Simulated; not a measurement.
Take the following structure.

```
CELL_PARAMETERS angstrom
3.96865 0.03186 0.03133
0.03186 3.84750 0.04583
0.03133 0.04583 3.86143
ATOMIC_POSITIONS crystal
O 0.00592 0.47586 0.50652
W 0.50000 0.50000 0.50000
O 0.50003 0.50836 0.98907
O 0.50619 0.01226 0.49685
```

> Characterise the structure given above.

Formula: WO3. The structure is triclinic, space group P1. It is a distorted form of a primitive cubic structure, space group Pm-3m (No. 221) within 0.25 Å: ReO₃ type. In the cell are 1 W, 3 O, which makes 1 formula unit. Each O atom is coordinated by two W in a nearly linear arrangement at 1.88 to 2.01 Å. Each W atom is coordinated by six O in a distorted octahedral arrangement at 1.88 to 2.01 Å. The bonds build a three-dimensional framework.

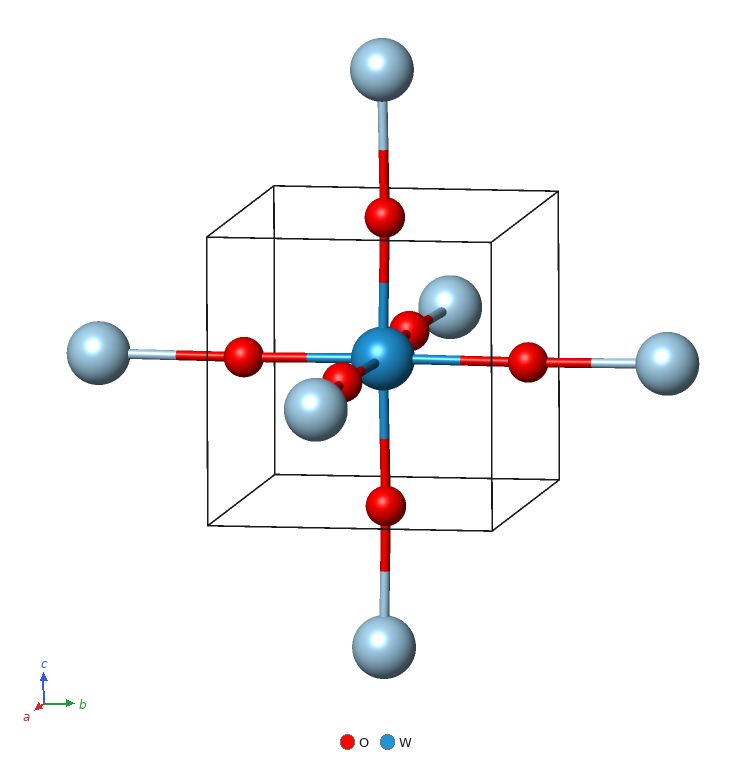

View slightly off an axis, drawn as a ball-and-stick model. Atoms at the boundary of the unit cell (the box) are drawn once for each face, edge or corner they touch. The bonded neighbours beyond the faces are included, in fainter colours. Colours: tungsten blue, oxygen red.

The initial geometry was a structure listed in the Materials Project. The cell was then strained or its atoms displaced on purpose. It was run through an electronic-structure code as a DFT input.

At this level of theory the cell isn't at rest (stretched, at -10 GPa and force components up to 0.8 eV/Å), so its distances can differ from those at equilibrium, the more so the softer the solid.

Time and hardware: the PBE single point behind this (4 atoms in its input) took 17 s on one thread (processor not recorded). The program was a development build.
